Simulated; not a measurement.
WC

The calculation's input:

```
crystal:
  lattice:
    - [-2.1726853742, -2.1726853742, 0.0]
    - [2.1726853742, -2.1726853742, 0.0]
    - [-0.7243733038, 0.0, 8.6907414969]
  atoms:
    - { symbol: W, position: [0.4791625, 0.5208375, 0.125] }
    - { symbol: W, position: [-0.0625125, 0.0625125, 0.375] }
    - { symbol: W, position: [0.3958125, 0.6041875, 0.625] }
    - { symbol: W, position: [-0.1458625, 0.1458625, 0.875] }
    - { symbol: C, position: [-0.0208375, 0.0208375, 0.125] }
    - { symbol: C, position: [0.4374875, 0.5625125, 0.375] }
    - { symbol: C, position: [-0.1041875, 0.1041875, 0.625] }
    - { symbol: C, position: [0.3541375, 0.6458625, 0.875] }
basis:
  ecutwfc: 420
kpoints:
  mp_grid: { grid: [19, 19, 7] }
hamiltonian:
  xc: pbesol
scf:
  occupations: { method: gaussian, width: 0.15 }
output:
  forces: true
  stress: true
  eigenvalues: true
  write_density: true
  write_potential: true
  elf: true
  volumetric_format: npy
```

Run with:

```sh
dft run input.yaml --threads 2 --pin off --max-ram 5120MiB --backend cpu --events-out ev --progress --plain --runs-dir out
```

Below, planes, directions and counts refer to the conventional cell (a = 4.35 Å, b = 4.35 Å, c = 8.72 Å, α = 90.00°, β = 94.76°, γ = 90.00°).

Space group C2/m; a cell that goes back to a database of computed crystals (as listed there, or changed since), not necessarily the ambient phase; not relaxed (largest force 1.8 eV/Å).

Level of theory: DFT PBEsol, scalar-relativistic, plane waves, PAW.

What will maps of the valence pseudo-density and electron localisation function show?

Answer. W–C (2.17 Å): ρ is about 0.67 e/Å³ halfway; the ELF peaks at about 0.80 in the valence shell of C, 0.7 Å from its nucleus, and is about 0.25 at the midpoint.

Does the calculation make it a metal, or give it a gap?

Answer. It is gapless in this calculation (a metal or semimetal).

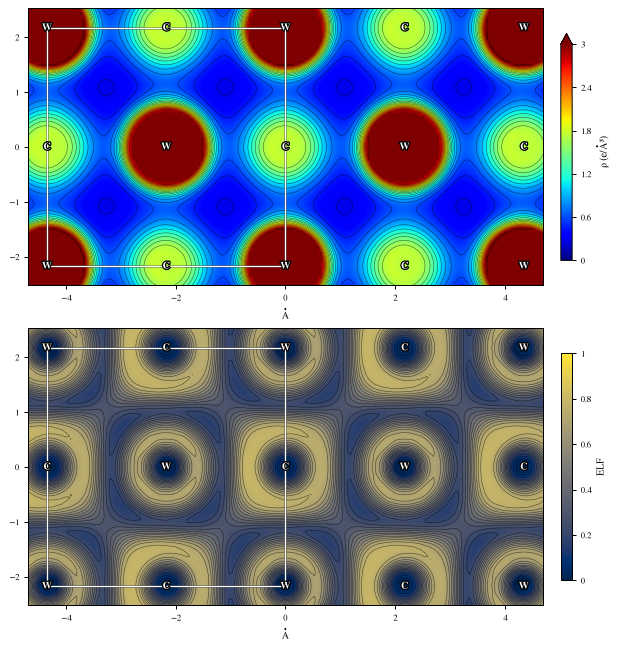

Computed valence pseudo-density and electron localisation function on the (001) plane of the conventional cell, in this order. 

Timing: the PBEsol single point behind this (8 atoms in its input) took 87 s of wall time on 2 threads of Arm Neoverse V2, with a peak memory of 1.6 GiB. The host was shared, and the program was a development build.
